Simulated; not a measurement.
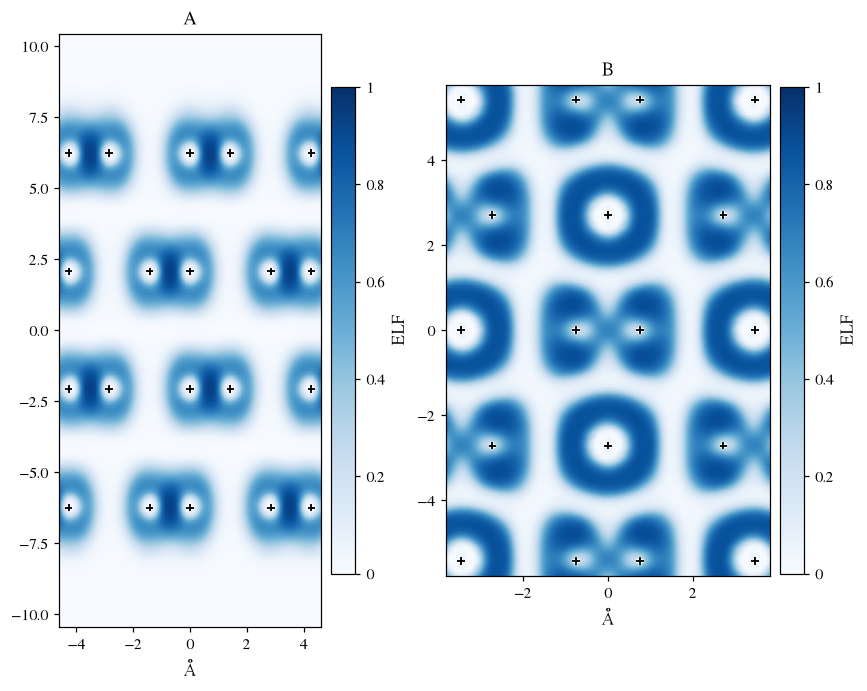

The ELF of 2 systems, each on a plane through atoms (crosses mark nuclei in the plane).

Computed with DFT PBE, scalar-relativistic, plane waves, PAW.

System 1: C (slab), the (110) plane of the calculation cell, a cut from vacuum to vacuum. 

System 2: BaO₂, the (11̄0) plane of the conventional cell. Space group I4/mmm.

### Which map belongs to which system?

Panel A is system 1, C: the plane holds C. C–C (1.42 Å): the ELF peaks at about 0.95 between the atoms: a covalent bond. Panel B is system 2, BaO₂: the plane holds Ba and O. O–O (1.49 Å): the ELF peaks at about 0.70 between the atoms.

Time and hardware: of two timed runs behind this (PBE cell relaxation), the shorter needed 56 s of wall time and the longer 3.1 min, on one thread of Arm Neoverse V1 or Intel Xeon Platinum 8488C (Sapphire Rapids). Shared hosts; development build.
